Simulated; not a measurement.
Ta$_{16}$H$_{3}$N$_{17}$: geometry relaxation (part 3 of 4)

Ta$_{16}$H$_{3}$N$_{17}$ (slab, 36 atoms in the cell); DFT PBE, scalar-relativistic, plane waves, PAW, no spin polarisation; cutoff 420 eV, 4×3×1 k-mesh, Gaussian smearing of 0.1 eV. The structure derives from an entry of the Crystallography Open Database. The input holds or restrains some coordinates. It belongs to a series of runs on one base structure; here: 1 NH3 a cell, tilted, over a top N site.

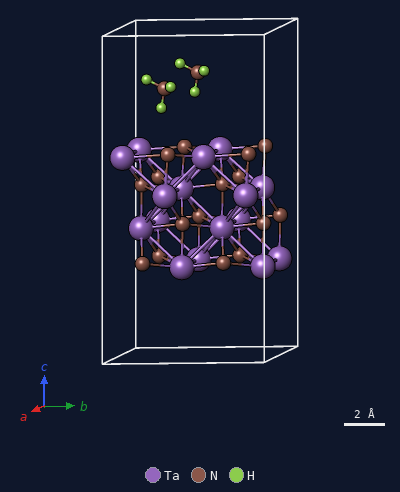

The geometry at step 8 of the log (ball-and-stick view of the cell of the calculation, with the vacuum cut short, seen slightly off an axis).

**Output, continued**
```
  k-point 1: bands = ["-64.5296", "-64.5263", "-64.4957", "-64.4925", "-64.4556", "-64.4528", "-64.4138", "-64.3336", "-64.2416", "-64.2066", "-64.1706", "-64.1347", "-64.0799", "-64.0637", "-64.0465", "-64.0315", "-31.5248", "-31.4688", "-31.3873", "-31.3427", "-31.3203", "-31.3116", "-31.2950", "-31.2603", "-31.2590", "-31.2385", "-31.2335", "-31.1855", "-31.1604", "-31.1598", "-31.1307", "-31.1279", "-31.1262", "-31.0988", "-31.0654", "-31.0429", "-30.9005", "-30.8856", "-30.8853", "-30.8678",
      "-30.8599", "-30.8538", "-30.7836", "-30.7526", "-30.7473", "-30.7430", "-30.7296", "-30.6894", "-30.6328", "-30.6016", "-30.5812", "-30.5463", "-30.5314", "-30.5298", "-30.5239", "-30.5166", "-30.5026", "-30.4953", "-30.4944", "-30.4368", "-30.4325", "-30.3873", "-30.2574", "-30.2338", "-15.7677", "-12.6894", "-12.0844", "-11.6963", "-11.3961", "-11.3629", "-11.3562", "-11.2620", "-11.2594", "-10.9486", "-10.7524", "-10.5218", "-10.4895", "-10.4837", "-10.2808", "-10.1369",
      "-10.0828", "-5.9409", "-5.9311", "-3.8860", "-3.5226", "-3.4810", "-3.3782", "-3.3679", "-3.2332", "-3.2081", "-2.8248", "-2.7077", "-2.5950", "-2.5760", "-2.3295", "-2.2989", "-2.2631", "-2.0585", "-2.0460", "-1.8488", "-1.6918", "-1.1760", "-1.0938", "-1.0851", "-0.8081", "-0.7327", "-0.7108", "-0.6732", "-0.6661", "-0.5543", "-0.5525", "-0.2696", "-0.2121", "-0.1757", "-0.0937", "-0.0643", "-0.0020", "0.0304", "0.1821", "0.2054",
      "0.2136", "0.3075", "0.3147", "0.4724", "0.5135", "0.6036", "0.6155", "0.8400", "0.8646", "0.8921", "1.0474", "1.4364", "1.5066", "1.5444", "2.4010", "2.4419", "2.4472", "2.7204", "2.8711", "2.8751", "3.1609", "3.2269", "3.3433", "3.3543", "3.7968", "3.9292", "4.1274", "4.1738", "4.1750", "4.2927", "4.7337", "4.7558", "4.8305", "4.8745", "4.9538", "5.3663", "5.5059", "5.5225", "5.5668", "5.8426",
      "5.9151", "5.9465", "6.0368", "6.2893", "6.3747", "6.5805", "6.6874", "6.8240", "6.8849", "6.9887", "7.0626", "7.0833", "7.1117", "7.2108", "7.2707", "7.3031", "7.3467", "7.4508", "7.6211", "7.6930", "7.7270", "7.7905", "7.8003", "7.8635"]
  k-point 2: bands = ["-64.5248", "-64.5212", "-64.5007", "-64.4975", "-64.4541", "-64.4472", "-64.4196", "-64.3351", "-64.2365", "-64.2118", "-64.1654", "-64.1399", "-64.0755", "-64.0587", "-64.0514", "-64.0361", "-31.4367", "-31.3853", "-31.3743", "-31.3420", "-31.3086", "-31.2902", "-31.2791", "-31.2283", "-31.2243", "-31.2124", "-31.1944", "-31.1476", "-31.1449", "-31.1401", "-31.1349", "-31.0832", "-31.0723", "-31.0602", "-31.0555", "-31.0244", "-30.9201", "-30.9137", "-30.9027", "-30.8905",
      "-30.8481", "-30.8368", "-30.8273", "-30.8059", "-30.7710", "-30.7643", "-30.7532", "-30.7196", "-30.6223", "-30.6171", "-30.6101", "-30.6009", "-30.5778", "-30.5706", "-30.5266", "-30.5210", "-30.5105", "-30.4988", "-30.4917", "-30.4704", "-30.4513", "-30.3912", "-30.3477", "-30.3113", "-15.7671", "-12.7010", "-11.7336", "-11.5951", "-11.5481", "-11.4304", "-11.3484", "-11.3275", "-11.2562", "-10.9841", "-10.5967", "-10.5925", "-10.5667", "-10.4921", "-10.2251", "-10.1641",
      "-10.1119", "-5.9438", "-5.9345", "-3.8795", "-3.3023", "-3.2612", "-3.2486", "-2.8993", "-2.8741", "-2.8310", "-2.7427", "-2.5711", "-2.4843", "-2.3914", "-2.2209", "-2.1183", "-2.0437", "-1.9793", "-1.8845", "-1.8354", "-1.5986", "-1.5076", "-1.2299", "-1.2215", "-1.0999", "-1.0071", "-0.8936", "-0.8474", "-0.8276", "-0.6189", "-0.5257", "-0.5063", "-0.4740", "-0.4533", "-0.3236", "-0.2899", "-0.1210", "0.0420", "0.0882", "0.1836",
      "0.2167", "0.3013", "0.3524", "0.4566", "0.5056", "0.5215", "0.6983", "0.7324", "0.7477", "0.8365", "1.0348", "1.0733", "1.7580", "2.0955", "2.2349", "2.3140", "2.5209", "2.5559", "2.8189", "2.8948", "3.0056", "3.2797", "3.3433", "3.4516", "3.6192", "4.0781", "4.1993", "4.2111", "4.2432", "4.3261", "4.4216", "4.5544", "4.6754", "4.8136", "5.1497", "5.4340", "5.4659", "5.5312", "5.5941", "5.7879",
      "5.8416", "5.9839", "6.1383", "6.2228", "6.3351", "6.6103", "6.7976", "6.8637", "6.9197", "6.9495", "6.9851", "7.0021", "7.0649", "7.2291", "7.2715", "7.3495", "7.4336", "7.5299", "7.5768", "7.5888", "7.6678", "7.7576", "7.8012", "7.8462"]
  k-point 6: bands = ["-64.5130", "-64.5124", "-64.5101", "-64.5086", "-64.4523", "-64.4348", "-64.4322", "-64.3366", "-64.2242", "-64.2241", "-64.1545", "-64.1509", "-64.0640", "-64.0627", "-64.0495", "-64.0455", "-31.3283", "-31.3124", "-31.2983", "-31.2910", "-31.2778", "-31.2557", "-31.2313", "-31.2242", "-31.2130", "-31.1956", "-31.1851", "-31.1553", "-31.1347", "-31.1304", "-31.1041", "-31.0956", "-31.0515", "-31.0360", "-31.0157", "-30.9965", "-30.9260", "-30.9230", "-30.9016", "-30.8960",
      "-30.8404", "-30.8380", "-30.8245", "-30.8163", "-30.8041", "-30.8024", "-30.7846", "-30.7819", "-30.6748", "-30.6708", "-30.6674", "-30.6172", "-30.5787", "-30.5538", "-30.5479", "-30.5431", "-30.5299", "-30.5258", "-30.5140", "-30.4869", "-30.4582", "-30.4400", "-30.4093", "-30.3928", "-15.7664", "-12.2142", "-11.9672", "-11.7620", "-11.5346", "-11.3994", "-11.3834", "-11.3036", "-11.2527", "-10.8555", "-10.7257", "-10.6241", "-10.4725", "-10.4470", "-10.3206", "-10.2205",
      "-10.1025", "-5.9498", "-5.9337", "-3.3447", "-3.1337", "-3.0416", "-2.9190", "-2.8945", "-2.8413", "-2.7672", "-2.4960", "-2.4807", "-2.4428", "-2.3851", "-2.2863", "-2.2119", "-1.9999", "-1.8954", "-1.8684", "-1.7680", "-1.6382", "-1.5520", "-1.4516", "-1.2872", "-1.1765", "-1.0234", "-0.9644", "-0.9296", "-0.9037", "-0.7333", "-0.7023", "-0.5961", "-0.3932", "-0.2952", "-0.2806", "-0.2313", "-0.0583", "0.0161", "0.0441", "0.1943",
      "0.2511", "0.2802", "0.3028", "0.3714", "0.3848", "0.4627", "0.5768", "0.7314", "0.7396", "0.8193", "0.9124", "1.1106", "2.0545", "2.2313", "2.4198", "2.6433", "2.7238", "2.8311", "2.8926", "3.0198", "3.1669", "3.1978", "3.2289", "3.3510", "3.4576", "3.7196", "3.9396", "3.9431", "3.9898", "4.0192", "4.0731", "4.5699", "5.0081", "5.0721", "5.1761", "5.2287", "5.2503", "5.4116", "5.5101", "5.6330",
      "5.7839", "5.8794", "6.0282", "6.1976", "6.2694", "6.3956", "6.4701", "6.5177", "6.5920", "6.6425", "6.7355", "6.8401", "6.9693", "7.0142", "7.1757", "7.2230", "7.3008", "7.4289", "7.5138", "7.5378", "7.5506", "7.6551", "7.6756", "7.7659"]
--- Relaxed structure (38 steps of the walk, 35 accepted, 0 SCFs on fresh bases) ---
  F+E_penalty+E_count = -165512.88326390 eV   max|allowed force component| = 1.793e-2 eV/Å
  atoms:
    - { symbol: Ta, position: [0.21611937099999995, 0.9322387421000002, 0.3177786585000001] }
    - { symbol: Ta, position: [0.21611937099999998, 0.4322387421000001, 0.3177786585000001] }
    - { symbol: Ta, position: [0.716119371, 0.9322387421000002, 0.3177786585000001] }
    - { symbol: Ta, position: [0.716119371, 0.4322387421000001, 0.3177786585000001] }
    - { symbol: N, position: [0.8593432452, 0.7186864905000001, 0.33046608720000004] }
    - { symbol: N, position: [0.8593432452000002, 0.21868649050000002, 0.33046608720000004] }
    - { symbol: N, position: [0.3593432451999999, 0.7186864905000001, 0.33046608720000004] }
    - { symbol: N, position: [0.3593432452, 0.21868649050000002, 0.33046608720000004] }
    - { symbol: Ta, position: [0.0754626162, 0.6509252325000001, 0.3939032311000001] }
    - { symbol: Ta, position: [0.07546261619999999, 0.15092523250000003, 0.3939032311000001] }
    - { symbol: Ta, position: [0.5754626162000002, 0.6509252325000001, 0.3939032311000001] }
    - { symbol: Ta, position: [0.5754626162000002, 0.15092523250000003, 0.3939032311000001] }
    - { symbol: N, position: [0.7186864905000001, 0.43737298100000005, 0.40659065990000004] }
    - { symbol: N, position: [0.7186864905000001, 0.9373729810000002, 0.40659065990000004] }
    - { symbol: N, position: [0.21868649049999997, 0.43737298100000005, 0.40659065990000004] }
    - { symbol: N, position: [0.2186864905, 0.9373729810000002, 0.40659065990000004] }
    - { symbol: Ta, position: [0.9370949208640615, 0.3716431410601718, 0.4705913358380287] }
    - { symbol: Ta, position: [0.9356842523507078, 0.8712476728450643, 0.47080124723007566] }
    - { symbol: Ta, position: [0.4346822705467125, 0.3716645992324593, 0.4705912697901673] }
    - { symbol: Ta, position: [0.43592111675342693, 0.8715944798231885, 0.47074262303140146] }
    - { symbol: N, position: [0.5782268864298068, 0.15623792891436128, 0.48269905538571317] }
    - { symbol: N, position: [0.5777403399524172, 0.6567461395801131, 0.483241806958671] }
    - { symbol: N, position: [0.07840048944561848, 0.1565959211107888, 0.48285548458232014] }
    - { symbol: N, position: [0.07941248552977775, 0.6568169620331075, 0.4832699521113147] }
    - { symbol: Ta, position: [0.7920923328109796, 0.08304013665249682, 0.5456320919770449] }
    - { symbol: Ta, position: [0.7877614421002725, 0.5756237347332747, 0.544549205227127] }
    - { symbol: Ta, position: [0.29070786208517746, 0.08296595006808515, 0.5455938770745564] }
    - { symbol: Ta, position: [0.2939503150814855, 0.5878599904193778, 0.5470718125461883] }
    - { symbol: N, position: [0.44734525808034714, 0.8945604392720481, 0.5564467265022186] }
    - { symbol: N, position: [0.44662553327950133, 0.38945826900263847, 0.5554596630753781] }
    - { symbol: N, position: [0.9477731391288375, 0.8958429397147986, 0.5562324922377906] }
    - { symbol: N, position: [0.9418225399889547, 0.3889169688431712, 0.5553460477206095] }
    - { symbol: N, position: [1.284605254825265, 0.589062480339467, 0.6384647990925464] }
    - { symbol: H, position: [1.1452829201308743, 0.48042527721222994, 0.6505367532419751] }
    - { symbol: H, position: [1.4432822012470063, 0.5855732180230346, 0.6538517542987229] }
    - { symbol: H, position: [1.2591964644069529, 0.6972518397646351, 0.6525895653556222] }
```

**Trajectory as extended XYZ (Å, eV, eV/Å), 6 of the 38 frames kept, from step=1 to step=38**
```
36
Lattice="5.9004 0.0000 0.0000 -2.9502 7.7265 0.0000 0.0000 0.0000 25.1748" Properties=species:S:1:pos:R:3:forces:R:3 step=1 energy=-165511.83083
Ta   -1.4751    7.2030    8.0000    0.0041   0.2440   0.5029
Ta    0.0000    3.3397    8.0000    0.0028   0.2463   0.5064
Ta    1.4751    7.2030    8.0000    0.0036   0.2452   0.5073
Ta    2.9502    3.3397    8.0000    0.0048   0.2462   0.5066
N     2.9502    5.5529    8.3194   -0.0034  -0.4894   0.4881
N     4.4253    1.6897    8.3194   -0.0030  -0.4904   0.4852
N     0.0000    5.5529    8.3194   -0.0030  -0.4890   0.4879
N     1.4751    1.6897    8.3194   -0.0037  -0.4918   0.4892
Ta   -1.4751    5.0294    9.9164    0.0016   0.1890  -0.5497
Ta    0.0000    1.1661    9.9164    0.0032   0.1919  -0.5495
Ta    1.4751    5.0294    9.9164    0.0019   0.1892  -0.5508
Ta    2.9502    1.1661    9.9164    0.0002   0.1913  -0.5497
N     2.9502    3.3794   10.2358   -0.0010   0.0548  -0.4453
N     1.4751    7.2426   10.2358   -0.0027   0.0538  -0.4414
N     0.0000    3.3794   10.2358   -0.0023   0.0541  -0.4420
N    -1.4751    7.2426   10.2358   -0.0021   0.0566  -0.4427
Ta    4.4256    2.8695   11.8494   -0.0044   0.0047  -0.0174
Ta    2.9505    6.7328   11.8494    0.0031   0.0055   0.0057
Ta    1.4754    2.8695   11.8494    0.0027   0.0077   0.0060
Ta    0.0003    6.7328   11.8494   -0.0050   0.0041   0.0061
N     2.9508    1.2107   12.1598   -0.0047  -0.0011   0.0025
N     1.4757    5.0740   12.1598   -0.0007  -0.0084   0.0076
N     0.0007    1.2107   12.1598    0.0039  -0.0025   0.0041
N    -1.4744    5.0740   12.1598   -0.0028  -0.0112   0.0031
Ta    4.4255    0.6266   13.7319    0.0022  -0.0357  -0.0025
Ta    2.9504    4.4898   13.7319   -0.0507   0.0648  -0.0431
Ta    1.4753    0.6266   13.7319    0.0000   0.0111   0.0210
Ta    0.0002    4.4898   13.7319    0.0452   0.0364   0.0201
N     0.0002    6.8983   13.9957    0.0038  -0.0028  -0.0192
N     1.4753    3.0350   13.9957    0.0121  -0.0070  -0.0259
N     2.9504    6.8983   13.9957   -0.0019  -0.0045  -0.0157
N     4.4254    3.0350   13.9957   -0.0479  -0.0362  -0.0175
N     4.7580    2.9261   17.3998    0.5053  -0.0836  -0.4143
H     4.4254    3.0350   16.4157    0.4041  -0.1798   0.7045
H     5.5564    3.5883   17.5218   -0.6100  -0.6154  -0.1162
H     5.1526    1.9623   17.4782   -0.2549   0.8508  -0.1095
36
Lattice="5.9004 0.0000 0.0000 -2.9502 7.7265 0.0000 0.0000 0.0000 25.1748" Properties=species:S:1:pos:R:3:forces:R:3 step=8 energy=-165511.89709
Ta   -1.4751    7.2030    8.0000    0.0041   0.2453   0.5017
Ta    0.0000    3.3397    8.0000    0.0031   0.2468   0.5087
Ta    1.4751    7.2030    8.0000    0.0035   0.2447   0.5048
Ta    2.9502    3.3397    8.0000    0.0041   0.2489   0.5076
N     2.9502    5.5529    8.3194   -0.0024  -0.4914   0.4871
N     4.4253    1.6897    8.3194   -0.0039  -0.4905   0.4881
N     0.0000    5.5529    8.3194   -0.0040  -0.4897   0.4867
N     1.4751    1.6897    8.3194   -0.0020  -0.4928   0.4890
Ta   -1.4751    5.0294    9.9164    0.0023   0.1769  -0.5580
Ta    0.0000    1.1661    9.9164    0.0044   0.1998  -0.5397
Ta    1.4751    5.0294    9.9164    0.0053   0.1833  -0.5636
Ta    2.9502    1.1661    9.9164    0.0030   0.2021  -0.5423
N     2.9502    3.3794   10.2358    0.0036   0.0539  -0.4372
N     1.4751    7.2426   10.2358   -0.0003   0.0557  -0.4482
N     0.0000    3.3794   10.2358   -0.0029   0.0525  -0.4364
N    -1.4751    7.2426   10.2358   -0.0016   0.0591  -0.4515
Ta    4.4259    2.8696   11.8512    0.0021   0.0048   0.0134
Ta    2.9517    6.7323   11.8481   -0.0053   0.0015  -0.0006
Ta    1.4765    2.8698   11.8502   -0.0045  -0.0088  -0.0014
Ta   -0.0002    6.7331   11.8480    0.0073   0.0037   0.0025
N     2.9510    1.2107   12.1613   -0.0036  -0.0064  -0.0018
N     1.4770    5.0728   12.1591    0.0023   0.0130  -0.0065
N     0.0015    1.2098   12.1612    0.0021   0.0019  -0.0062
N    -1.4741    5.0736   12.1592   -0.0031  -0.0038   0.0011
Ta    4.4264    0.6208   13.7309   -0.0022   0.0028   0.0125
Ta    2.9500    4.4936   13.7336    0.0072  -0.0040   0.0067
Ta    1.4751    0.6260   13.7331    0.0034  -0.0020  -0.0020
Ta    0.0034    4.4950   13.7281   -0.0060  -0.0052  -0.0022
N     0.0006    6.8936   13.9938    0.0029  -0.0011  -0.0018
N     1.4749    3.0375   13.9944    0.0001   0.0050   0.0014
N     2.9508    6.8933   13.9936   -0.0017  -0.0102  -0.0012
N     4.4283    3.0371   13.9985   -0.0001   0.0069  -0.0131
N     4.7182    2.9561   17.4511    0.1009  -0.1046  -0.0098
H     4.7476    2.7918   16.4379   -0.0263  -0.0054   0.0586
H     5.5401    3.5284   17.6674   -0.0552  -0.0609   0.0123
H     4.8898    2.0458   17.8936   -0.0366   0.1681  -0.0587
```

The PBE relaxation behind this (36 atoms in its input) needed 40 min of wall time on 4 threads of Arm Neoverse V2, with a peak memory of 4.2 GiB. Command: `dft run input.yaml --threads 4 --pin off --max-ram 10240MiB --backend cpu --events-out ev --progress --plain --runs-dir out`. The host was shared with other jobs. The program was a development build.
